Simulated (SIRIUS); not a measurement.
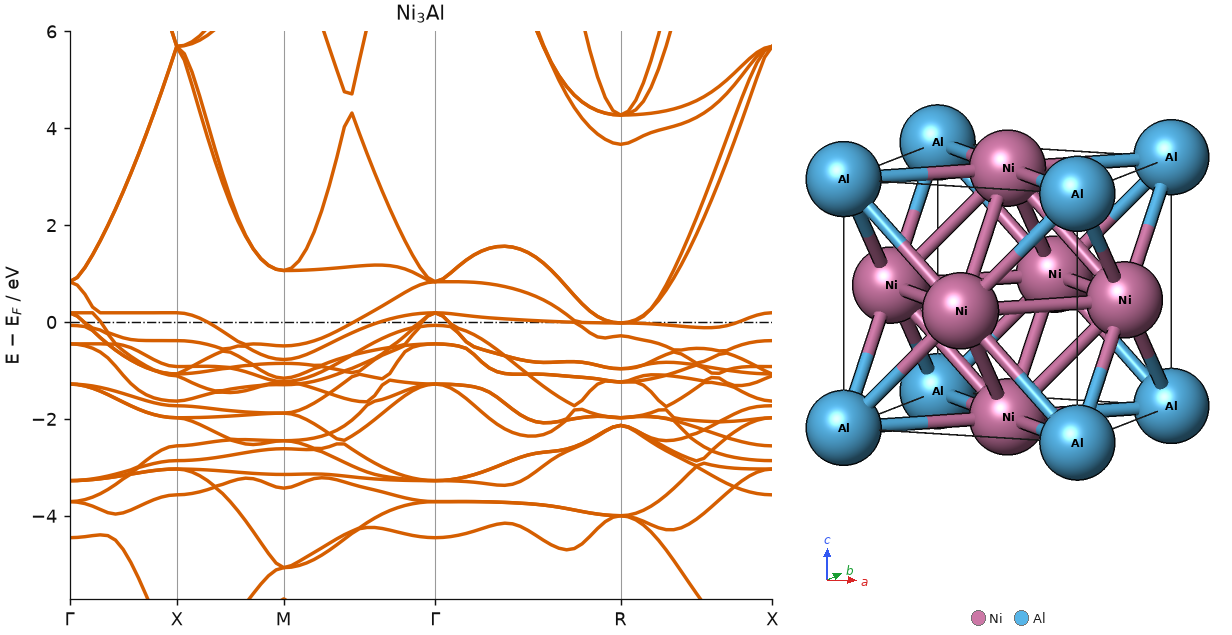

Band structure, beside the structure. Energies are counted from the Fermi level.

Structure: Ni3Al, space group Pm-3m (No. 221), 4 atoms in the cell; cubic a = 3.523 Å.

Method: PBE, all-electron FP-LAPW (Koelling-Harmon valence), collinear spin, ferromagnetic start that ends with little or no moment, no spin-orbit coupling, 8×8×8 k mesh, Fermi-Dirac smearing of 0.05 eV (SIRIUS 7.12.0).

> Is there a gap at the Fermi level?

A metal: bands cross the Fermi level along this path.

> On which lines of the path do bands cross the Fermi level?

Bands cross the Fermi level on every line of the path.

The cell is a database's computed one.

Cost: the PBE band structure behind this (4 atoms in its input) took 2.1 min (wall time) on one thread of Intel Xeon 6975P-C (Granite Rapids). The host was shared with other jobs, which can slow a run.
